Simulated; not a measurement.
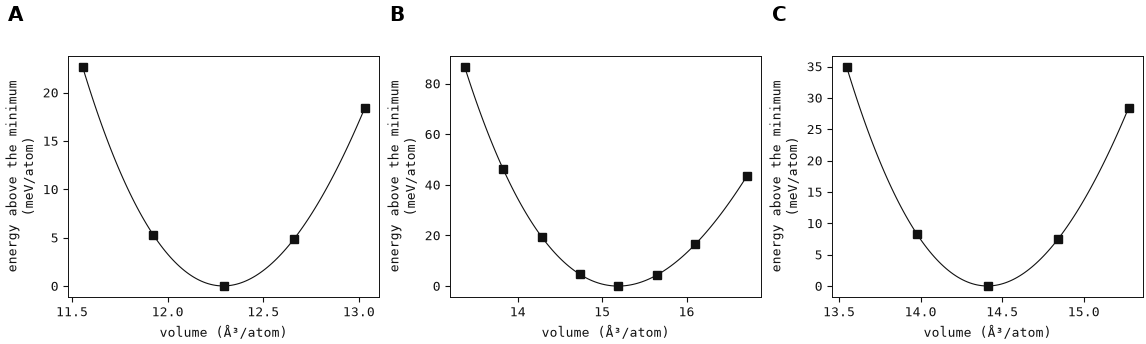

Each panel shows the energy above the minimum against volume for one of these solids: TaSi₂, P6_222 (No. 180); Ti₃C₂, P6_3/mmc (No. 194); TiB, F-43m (No. 216).

Method: third-order Birch-Murnaghan fit to density functional energies at scaled volumes of the given relaxed cell, shape and atoms relaxed at each volume (as far as symmetry leaves them free); energies count from the fitted minimum; plane waves with PAW datasets, Γ-centred k mesh. Level: r2SCAN, no spin polarisation.

Match the panels to the solids.

A is Ti₃C₂ (energy above the minimum from 0.0 meV/atom to 22.7 meV/atom, V0 12.29 Å³/atom, B0 147 GPa); B is TiB (energy above the minimum from 0.0 meV/atom to 86.7 meV/atom, V0 15.19 Å³/atom, B0 105 GPa); C is TaSi₂ (energy above the minimum from 0.0 meV/atom to 35.0 meV/atom, V0 14.41 Å³/atom, B0 194 GPa).

Cost: 17 of the runs behind this (inputs of 2 to 10 atoms) needed 6.7 s to 4.8 min of wall time each (median 3.8 min), on 1 to 2 threads of various AMD EPYC and Intel Xeon processors. The hosts were shared, and the program was a development build.
